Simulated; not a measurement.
Cell and atoms:

```
B N
1.0
     2.50644    0.00000    0.00000
     1.25322    2.17064    0.00000
     0.75193    0.00000   13.23369
B N
4 4
Direct
  0.44583 0.33333 0.12500
  0.29583 0.33333 0.62500
  0.55417 0.66667 0.87500
  0.70417 0.66667 0.37500
  0.22083 0.33333 0.87500
  0.37083 0.33333 0.37500
  0.77917 0.66667 0.12500
  0.62917 0.66667 0.62500
```

Give a crystallographic description of this input.

The solid is BN. Space group: P-1 (No. 2). Lattice: primitive triclinic. There are 8 atoms in the cell: 4 B, 4 N. The polyhedra are BN3 triangles; they share corners. B sits among three N in a trigonal planar arrangement at 1.45 Å. The neighbours of N are three B in a trigonal planar arrangement at 1.45 Å. The contacts within bonding distance build BN layers parallel to (001).

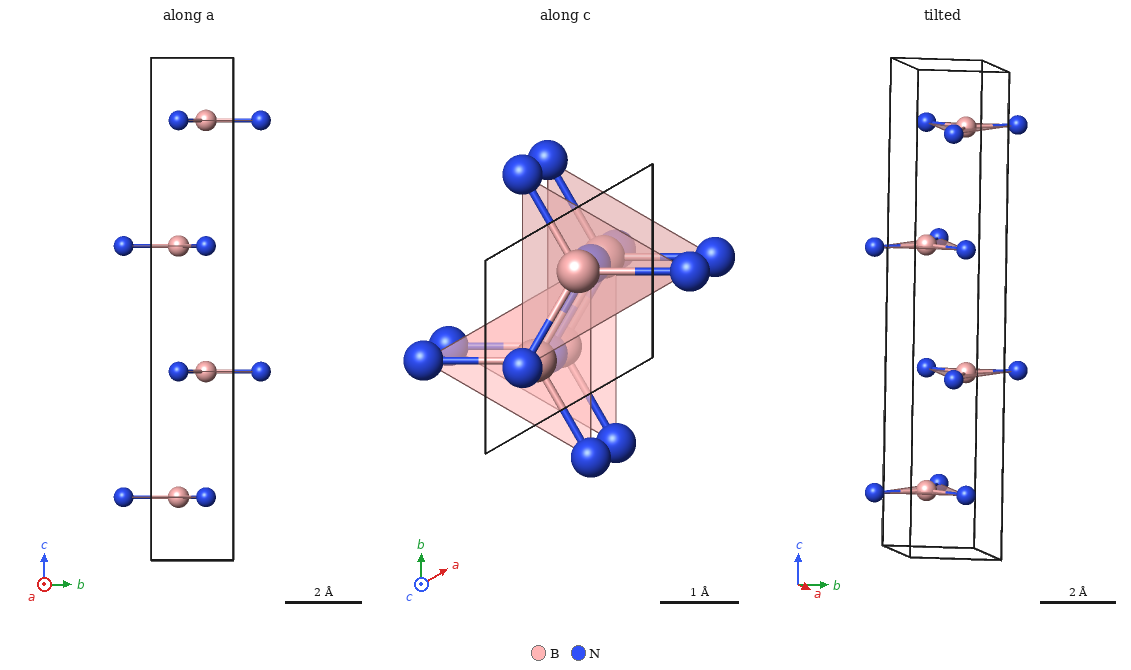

Shown here is a polyhedral view of the crystal, taken along the a axis, along the c axis and slightly off an axis. The parallelepiped is the conventional unit cell. Some neighbours outside the box are added. Colours: boron pink, nitrogen blue.

Origin of the cell: a structure as deposited in the Crystallography Open Database. The cell was then strained or its atoms displaced on purpose. It was run through an electronic-structure code as a DFT input.

Run time: a run of the PBE+D3(BJ) single point behind this (8 atoms in its input) took 4.4 s of wall time on 2 threads of Arm Neoverse V1, with a peak memory of 0.41 GiB. Command: `dft run input.yaml --threads 2 --pin off --max-ram 5120MiB --backend cpu --events-out ev --progress --plain --runs-dir out`. The host was shared with other jobs. The program was a development build.
